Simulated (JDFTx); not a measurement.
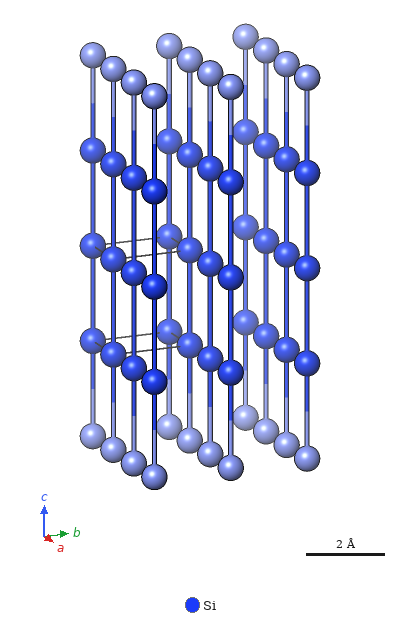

Fig. 1: The structure (ball-and-stick view of the cell of the calculation, repeated 3 × 2 × 2, seen slightly off an axis; neighbours outside the cell are drawn fainter). An atom can appear more than once, as a periodic image.

Run report: Si, single-point calculation at one volume of an equation of state

The run: single-point calculation at one volume of an equation of state of Si (P6/mmm, 1 atom in the cell). Method and program: Kohn-Sham DFT of a periodic cell, PBEsol, PseudoDojo-SR-PBEsol-0.4.1-standard, no spin polarisation (JDFTx 1.7.0 (patched build)).

The structure derives from a Materials Project entry. It belongs to a series of runs on one base structure; here: volume scaled by 1.0.

## Output
```
*************** JDFTx 1.7.0 (patched build) ***************

Input parsed successfully to the following command list (including defaults):
[... the input with its defaults ...]

---------- Setting up symmetries ----------

Found 24 point-group symmetries of the bravais lattice
Found 24 space-group symmetries with basis
Applied RMS atom displacement 0 bohrs to make symmetries exact.

---------- Initializing the Grid ----------
R =
[      4.95211     -2.47605            0  ]
[            0      4.28865            0  ]
[            0            0      4.66073  ]
unit cell volume = 98.9841
G =
[    1.26879   0.732536         -0  ]
[          0    1.46507          0  ]
[          0         -0    1.34811  ]
Minimum fftbox size, Smin = [  20  20  20  ]
Chosen fftbox size, S = [  20  20  20  ]

---------- Exchange Correlation functional ----------
Initalized PBEsol GGA exchange.
Initalized PBEsol GGA correlation.

---------- Setting up pseudopotentials ----------
Width of ionic core gaussian charges (only for fluid interactions / plotting) set to 0

Reading pseudopotential file 'pseudo/Si.upf':
  'Si' pseudopotential, 'PBESOL' functional
  Generated using ONCVPSP code by D. R. Hamann
  4 valence electrons, 2 orbitals, 6 projectors, 1001 radial grid points, with lMax = 2
    3S    l: 0   occupation:  2.0   eigenvalue: -0.395742
    3P    l: 1   occupation:  2.0   eigenvalue: -0.149099
  Core radius for overlap checks: 1.86 bohrs.

Initialized 1 species with 1 total atoms.

Folded 1 k-points by 12x12x11 to 1584 k-points.

---------- Setting up k-points, bands, fillings ----------
Reduced to 114 k-points under symmetry.
Computing the number of bands and number of electrons
Calculating initial fillings.
nElectrons:   4.000000   nBands: 7   nStates: 114

----- Setting up reduced wavefunction bases (one per k-point) -----
average nbasis = 360.891 , ideal nbasis = 361.051

---------- Setting up ewald sum ----------
Optimum gaussian width for ewald sums = 1.845434 bohr.
Real space sum over 1859 unit cells with max indices [  6  6  5  ]
Reciprocal space sum over 1859 terms with max indices [  6  6  5  ]

---------- Allocating electronic variables ----------
Initializing wave functions:  linear combination of atomic orbitals
Note: number of bands (7) exceeds available atomic orbitals (4)
Si pseudo-atom occupations:   s ( 2 )  p ( 2 )
	FillingsUpdate:  mu: +0.392581337  nElectrons: 4.000000
LCAOMinimize: Iter:   0  F: -3.9282886806727126  |grad|_K:  1.456e-04  alpha:  1.000e+00
	FillingsUpdate:  mu: +0.392915290  nElectrons: 4.000000
LCAOMinimize: Iter:   1  F: -3.9283404449179398  |grad|_K:  3.140e-06  alpha:  8.756e-01  linmin: -2.549e-02  cgtest:  1.023e-01
LCAOMinimize: Encountered beta<0, resetting CG.
	FillingsUpdate:  mu: +0.392917536  nElectrons: 4.000000
LCAOMinimize: Iter:   2  F: -3.9283404701374436  |grad|_K:  1.432e-07  alpha:  9.160e-01  linmin:  1.809e-04  cgtest: -1.726e-03
	FillingsUpdate:  mu: +0.392917582  nElectrons: 4.000000
LCAOMinimize: Iter:   3  F: -3.9283404701917379  |grad|_K:  6.133e-09  alpha:  9.534e-01  linmin: -5.906e-03  cgtest:  7.906e-02
LCAOMinimize: Encountered beta<0, resetting CG.
LCAOMinimize: Converged (|Delta F|<1.000000e-06 for 2 iters).

-------- Electronic minimization -----------
Will mix electronic density at each iteration.
	FillingsUpdate:  mu: +0.392917582  nElectrons: 4.000000
	FillingsUpdate:  mu: +0.372341367  nElectrons: 4.000000
SCF: Cycle:  0   F: -3.958668688465923   dF: -3.033e-02   |Residual|: 1.647e-02   |deigs|: 7.889e-01
	FillingsUpdate:  mu: +0.372526601  nElectrons: 4.000000
SCF: Cycle:  1   F: -3.959002470536727   dF: -3.338e-04   |Residual|: 9.944e-03   |deigs|: 1.232e-02
	FillingsUpdate:  mu: +0.373295840  nElectrons: 4.000000
SCF: Cycle:  2   F: -3.959017405354588   dF: -1.493e-05   |Residual|: 7.679e-04   |deigs|: 2.932e-03
	FillingsUpdate:  mu: +0.373248303  nElectrons: 4.000000
SCF: Cycle:  3   F: -3.959018451528797   dF: -1.046e-06   |Residual|: 2.851e-04   |deigs|: 7.165e-04
	FillingsUpdate:  mu: +0.373270616  nElectrons: 4.000000
SCF: Cycle:  4   F: -3.959018801779521   dF: -3.503e-07   |Residual|: 3.184e-05   |deigs|: 8.943e-04
	FillingsUpdate:  mu: +0.373269768  nElectrons: 4.000000
SCF: Cycle:  5   F: -3.959018858199054   dF: -5.642e-08   |Residual|: 2.014e-05   |deigs|: 6.327e-04
	FillingsUpdate:  mu: +0.373272578  nElectrons: 4.000000
SCF: Cycle:  6   F: -3.959018879763094   dF: -2.156e-08   |Residual|: 3.863e-06   |deigs|: 7.073e-04
	FillingsUpdate:  mu: +0.373273099  nElectrons: 4.000000
SCF: Cycle:  7   F: -3.959018882455748   dF: -2.693e-09   |Residual|: 2.134e-06   |deigs|: 2.725e-04
	FillingsUpdate:  mu: +0.373272996  nElectrons: 4.000000
SCF: Cycle:  8   F: -3.959018883729944   dF: -1.274e-09   |Residual|: 5.175e-07   |deigs|: 9.694e-04
	FillingsUpdate:  mu: +0.373273047  nElectrons: 4.000000
SCF: Cycle:  9   F: -3.959018883886370   dF: -1.564e-10   |Residual|: 3.112e-07   |deigs|: 2.189e-04
	FillingsUpdate:  mu: +0.373273062  nElectrons: 4.000000
SCF: Cycle: 10   F: -3.959018883953452   dF: -6.708e-11   |Residual|: 2.198e-07   |deigs|: 1.731e-04
SCF: Converged (|Delta E|<1.000000e-09 for 2 iters).

Setting wave functions to eigenvectors of Hamiltonian

# Stress tensor in Cartesian coordinates [Eh/a0^3]:
[  3.69919e-05            0            0  ]
[            0  3.69919e-05            0  ]
[            0            0 -0.000119639  ]

# Ionic positions in lattice coordinates:
ion Si   0.000000000000000   0.000000000000000   0.000000000000000 1

# Forces in Cartesian coordinates:
force Si  -0.000000000000000   0.000000000000000   0.000000000000000 1

# Energy components:
   Eewald =       -4.9470749660686621
       EH =        0.0376518961625818
     Eloc =        0.0689054537614430
      Enl =        0.6058041044226420
      Exc =       -1.5683343618547680
 Exc_core =        0.2655238210169363
       KE =        1.5786210110967120
-------------------------------------
     Etot =       -3.9589030414631159
       TS =        0.0001158424903357
-------------------------------------
        F =       -3.9590188839534517

IonicMinimize: Iter:   0  F: -3.959018883953452  |grad|_K:  0.000e+00
IonicMinimize: Converged (|grad|_K<1.000000e-04).

#--- Lowdin population analysis ---
# oxidation-state Si +0.061

Dumping 'run.eigStats' ...
	eMin: -0.145239 at state 0 ( [ +0.000000 +0.000000 +0.000000 ] spin 0 )
	HOMO: +0.372903 at state 107 ( [ +0.250000 +0.333333 +0.454545 ] spin 0 )
	mu  : +0.373273
	LUMO: +0.374749 at state 90 ( [ +0.166667 +0.416667 +0.000000 ] spin 0 )
	eMax: +1.200623 at state 113 ( [ +0.333333 +0.333333 +0.454545 ] spin 0 )
	HOMO-LUMO gap: +0.001846
	Optical gap  : +0.063157 at state 100 ( [ +0.250000 +0.250000 +0.363636 ] spin 0 )
Done!
```

This output came from the following input.

## Input
```
lattice \
    4.9521082180    -2.4760541091     0.0000000000 \
    0.0000000000     4.2886515191     0.0000000000 \
    0.0000000000     0.0000000000     4.6607343234
coords-type Lattice
ion Si     0.0000000000     0.0000000000     0.0000000000 1

ion-species pseudo/Si.upf
elec-cutoff 18
elec-ex-corr gga-PBEsol
kpoint-folding 12 12 11
elec-smearing Fermi 0.0018374661
elec-n-bands 7
electronic-SCF nIterations 100 energyDiffThreshold 1e-09
electronic-minimize nIterations 30 energyDiffThreshold 1e-7
forces-output-coords Cartesian

dump-name run.$VAR
dump End Ecomponents EigStats BandEigs Kpoints Forces Stress
```

Run as:
```bash
jdftx -c 1 -i Si.in -o Si.out
```

## Key numbers

| quantity | value |
| --- | --- |
| outcome | converged |
| space group (tolerance 0.01 Å) | P6/mmm (191) |
| electrons treated | 4 |
| free energy | −107.7304 eV |
| Fermi energy | 10.157 eV |
| gap on the k-point mesh | none (metallic) |
| pressure | 0.45 GPa |
| largest force (length of the vector) | under 0.001 eV/Å |
| hardware | 1 thread of Intel Xeon (Granite Rapids), 176 GiB of memory available, shared host |
| wall time | 4.6 s |
| peak memory | 0.05 GiB |
